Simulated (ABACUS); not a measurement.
## A series of single points on Ta2N

System: Ta2N (P-3m1, 3 atoms in the cell).
Method: Kohn-Sham DFT of a periodic cell, PBE, PseudoDojo NC SR 0.4.1 PBE standard, no spin polarisation (ABACUS 3.10.1).

The 7 runs differ only in the geometry, by an even scaling of the cell at fixed fractional positions. The structure derives from a Materials Project entry.

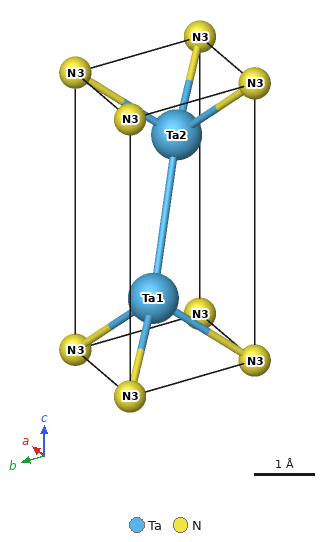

Figure 1. The structure of run 4 (ball-and-stick view of the cell of the calculation, seen at an oblique angle; atoms are numbered from 1 in the order of the input).

**Input file of run 4**
```
INPUT_PARAMETERS
suffix              Ta2N
calculation         scf
basis_type          pw
pseudo_dir          ./
symmetry            1
dft_functional      pbe
ecutwfc             84
pseudo_rcut         10
nspin               1
nbands              20
ks_solver           dav
smearing_method     fd
smearing_sigma      0.00367493
scf_thr             1e-08
scf_nmax            100
mixing_type         broyden
mixing_beta         0.7
cal_force           1
cal_stress          1
kpar                4
```

**File STRU of run 4**
```
ATOMIC_SPECIES
Ta 180.9479 Ta.upf
N 14.0070 N.upf

LATTICE_CONSTANT
1.8897261246

LATTICE_VECTORS
3.1128615060 0.0000000000 0.0000000000
-1.5564307530 2.6958171426 0.0000000000
0.0000000000 0.0000000000 4.8698410000

ATOMIC_POSITIONS
Direct

Ta
0.0
2
0.3333333333 0.6666666667 0.2547110000 1 1 1
0.6666666667 0.3333333333 0.7452890000 1 1 1

N
0.0
1
0.0000000000 0.0000000000 0.0000000000 1 1 1
```

**File KPT of run 4**
```
K_POINTS
0
Gamma
10 10 6 0 0 0
```

Command:
```bash
OMP_NUM_THREADS=1 mpirun -np 4 abacus > log
```

Lattice vectors (Å) and fractional positions of run 4:
```
   3.112862    0.000000    0.000000
  -1.556431    2.695817    0.000000
   0.000000    0.000000    4.869841
Ta  0.333333  0.666667  0.254711
Ta  0.666667  0.333333  0.745289
N   0.000000  0.000000  0.000000
```

Run 5 differs from it as follows:
```diff
-3.1128615060 0.0000000000 0.0000000000
--1.5564307530 2.6958171426 0.0000000000
-0.0000000000 0.0000000000 4.8698410000
+3.1334770837 0.0000000000 0.0000000000
+-1.5667385418 2.7136707566 0.0000000000
+0.0000000000 0.0000000000 4.9020925425
```

**Results, with one run withheld**

```tsv
run	volume per atom (Å³)	free energy per atom, from the lowest run given (meV)	pressure (GPa)
1	12.805	40.12	18.10
2	13.077	15.55	10.91
3	13.350	2.57	4.45
4	13.622	0.00	−1.35
5	13.895	?	?
6	14.167	22.00	−11.25
7	14.439	44.75	−15.46
```

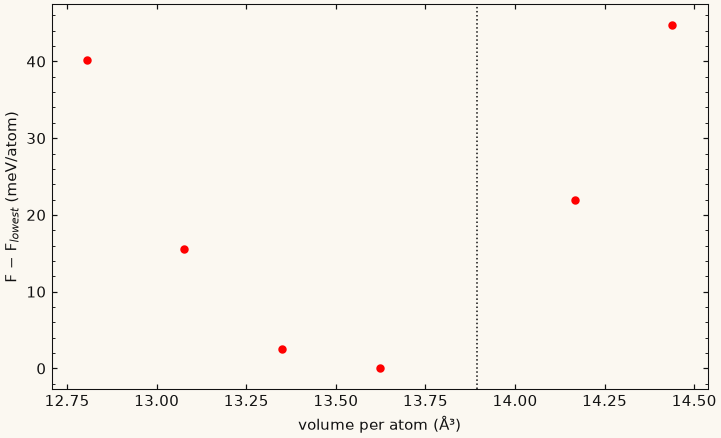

Figure 2. Free energy per atom of the runs given; the dotted line marks run 5.

Fit the runs given and predict run 5.

A cubic polynomial in V^(−2/3) (the Birch–Murnaghan form), fitted to the 6 runs given, misses them by at most 0.02 meV per atom. With x = V^(−2/3) − 0.17589 Å⁻², it reads F = −0.27674 + 4.5518 x + 8.6412e+05 x² + 7.7176e+05 x³ (meV per atom). At run 5 it gives 6.81 meV per atom, and the run itself gives 6.79. The slope of the fit gives a pressure −dF/dV of −6.57 GPa there, and the run prints −6.57 GPa. The fit has its minimum at 13.557 Å³ per atom, where V d²F/dV² gives 281 GPa. Cell shape and fractional positions are held, so this is the stiffness under even scaling; the relaxed bulk modulus wasn't computed.

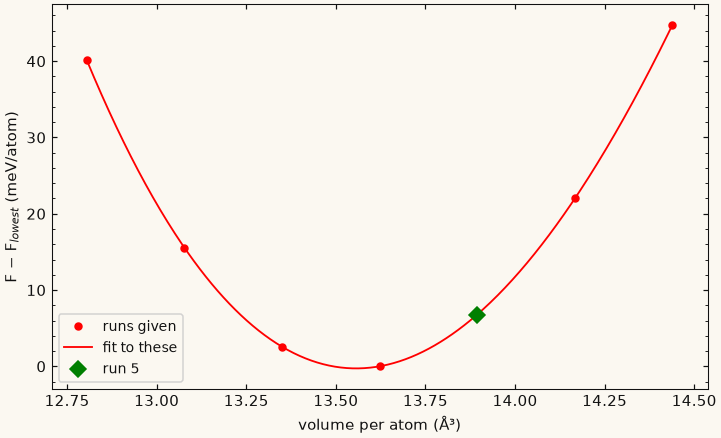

Figure 3. The fit and the withheld run.

**Some lines of the output (run 5)**
```
[...]
                             Volume (A^3) = 41.6835
 E_Fermi        1.4218921413         19.3458350625
 E_Fermi        1.3908780194         18.9238662865
 E_Fermi        1.3998086372         19.0453735754
 E_Fermi        1.3984189897         19.0264664508
 E_Fermi        1.3976653328         19.0162124230
 E_Fermi        1.3979019840         19.0194322278
 E_Fermi        1.3978915994         19.0192909385
 E_KS(sigma->0) -281.3394212152      -3827.8192005492
 E_Fermi        1.3979024445         19.0194384933
 final etot is -3827.8261087 eV
 EFERMI = 19.019438493 eV
 TOTAL-PRESSURE: -65.652797 KBAR
 !FINAL_ETOT_IS -3827.8261086507736763 eV
```

Notes: Spin–orbit coupling is left out, which matters for Ta. The cell holds an odd number of electrons but the run has no spin polarisation.

Time and hardware: 7 timed runs behind this (PBE equation of state; inputs of 3 atoms) took 18 to 20 s of wall time each (median 19 s), on 4 MPI ranks of AMD EPYC 7R13 (Zen 3). The hosts were shared with other jobs.
